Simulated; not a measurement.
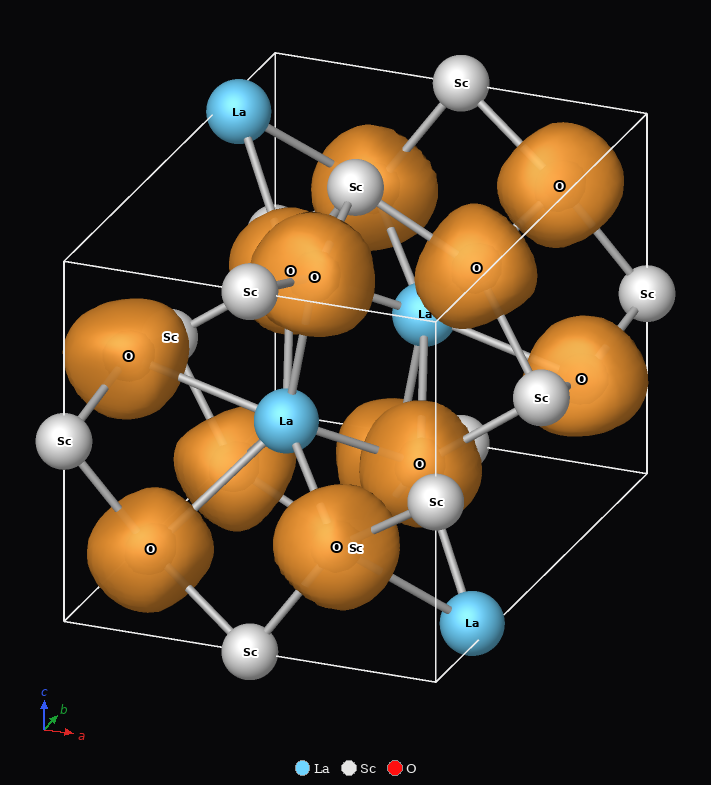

Figure. LaScO3. Isosurface of the electron localisation function at 0.7 (orange), seen at an oblique angle. Core shells and regions of very low density are left out. Sticks mark near contacts.

Space group Pnma; a structure from a database of computed crystals, not necessarily the ambient phase; started from the database structure prototype, which need not be the ambient phase.

Level of theory: DFT, r2SCAN, plane waves, PAW.

Core electrons are frozen (PAW), and the valence fields are smoothed inside the atomic spheres.

Input file:

```
crystal:
  lattice:
    - [5.834958454, 0.0, 0.0]
    - [0.0, 8.1438379833, 0.0]
    - [0.0, 0.0, 5.697900399]
  atoms:
    - { symbol: La, position: [0.9542961732, 0.25, 0.0118377442] }
    - { symbol: La, position: [0.5457038268, 0.75, 0.5118377442] }
    - { symbol: La, position: [0.4542961732, 0.25, 0.4881622558] }
    - { symbol: La, position: [0.0457038268, 0.75, 0.9881622558] }
    - { symbol: Sc, position: [0.5, 0.0, 0.0] }
    - { symbol: Sc, position: [0.0, 0.0, 0.5] }
    - { symbol: Sc, position: [0.0, 0.5, 0.5] }
    - { symbol: Sc, position: [0.5, 0.5, 0.0] }
    - { symbol: O, position: [0.5350151624, 0.25, 0.8988808926] }
    - { symbol: O, position: [0.9649848376, 0.75, 0.3988808926] }
    - { symbol: O, position: [0.0350151624, 0.25, 0.6011191074] }
    - { symbol: O, position: [0.4649848376, 0.75, 0.1011191074] }
    - { symbol: O, position: [0.2966662131, 0.9461557951, 0.7035303098] }
    - { symbol: O, position: [0.2033337869, 0.0538442049, 0.2035303098] }
    - { symbol: O, position: [0.7966662131, 0.5538442049, 0.7964696902] }
    - { symbol: O, position: [0.7033337869, 0.4461557951, 0.2964696902] }
    - { symbol: O, position: [0.7033337869, 0.0538442049, 0.2964696902] }
    - { symbol: O, position: [0.7966662131, 0.9461557951, 0.7964696902] }
    - { symbol: O, position: [0.2033337869, 0.4461557951, 0.2035303098] }
    - { symbol: O, position: [0.2966662131, 0.5538442049, 0.7035303098] }
kpoints:
  mp_grid: { grid: [4, 4, 4] }
hamiltonian:
  xc: r2scan
scf:
  occupations: { method: fermi_dirac, width: 0.02 }
relax:
  f_tol: 0.005
  cell: {}
output:
  write_density: true
  write_potential: true
  elf: true
  volumetric_format: npy
```

Below, planes, directions and counts refer to the conventional cell (a = 5.80 Å, b = 8.10 Å, c = 5.68 Å, α = 90.00°, β = 90.00°, γ = 90.00°).

The fields are those of the relaxed geometry.

Describe the localisation domains.

Answer. The ELF exceeds this value in twelve regions wrapped around O (the valence shell of each), counted in one cell of 20 atoms. Any copies at cell faces, edges or corners count once.

Values along the shortest contacts:
Sc–O (2.10 Å): the ELF peaks at about 0.85 in the valence shell of O, 0.6 Å from its nucleus, and is about 0.15 at the midpoint (no localised pair shows between them). La–O (2.39 Å): the ELF is about 0.25 at the midpoint; a closed-shell, largely ionic contact.

Does the calculation make it a metal, or give it a gap?

Answer. It is gapped, with a Kohn–Sham gap of 4.5 eV on the k-point mesh, an upper bound to the gap of this method.

Cost: the r2SCAN relaxation behind this (20 atoms in its input) took 45 s on one NVIDIA H100 GPU, with 4 threads of AMD EPYC 7R13 (Zen 3). The host was shared, and the program was a development build.
